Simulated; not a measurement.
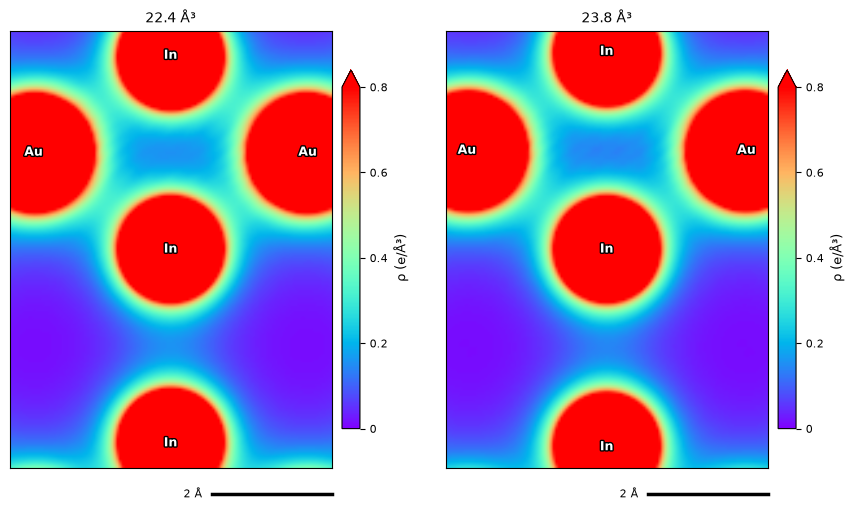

In$_{2}$Au. The valence pseudo-density of cells scaled evenly to different volumes (given per atom above each panel), on the (11̄0) plane of each (indices in the axes of the cell below), at one length scale and on one colour scale.

Computed without spin polarisation.

Level of theory: DFT, LDA, PAW with the program's default frozen-core files, scalar-relativistic.

Core electrons are frozen (PAW), and the valence fields are smoothed inside the atomic spheres.

The largest cell:

```xyz
3
Lattice="0.0000 3.2938 3.2938 3.2938 0.0000 3.2938 3.2938 3.2938 0.0000" Properties=species:S:1:pos:R:3 pbc="T T T"
In    1.6469    1.6469    1.6469
In    4.9407    4.9407    4.9407
Au    0.0000    0.0000    0.0000
```

| volume (Å³/atom) | In–Au contact in the plane (Å) | ρ at its midpoint (e/Å³) | pressure (GPa) | 
| --- | --- | --- | --- |
| 22.45 | 2.797 | 0.324 | 0.1 | 
| 22.91 | 2.815 | ? | ? | 
| 23.82 | 2.852 | 0.294 | −3.8 | 

Estimate the missing row, and compare with the calculation.

Answer. Over the known rows ln ρ falls by 1.77 per Å of In–Au distance (the line through the two), which gives 0.314 e/Å³ at 2.815 Å; the calculation gives 0.313 e/Å³. For the pressure, a straight line in volume between the neighbouring rows gives −1.2 GPa; the calculation gives −1.3.

Cost: 3 timed runs behind this (inputs of 3 atoms) took 9.2 to 32 s of wall time each, on one thread of Arm Neoverse V1. Launch command: `dft run input.yaml --threads 1 --pin off --max-ram 4096MiB --backend cpu --events-out ev --progress --plain --runs-dir out`. The hosts were shared with other jobs. The program was a development build.
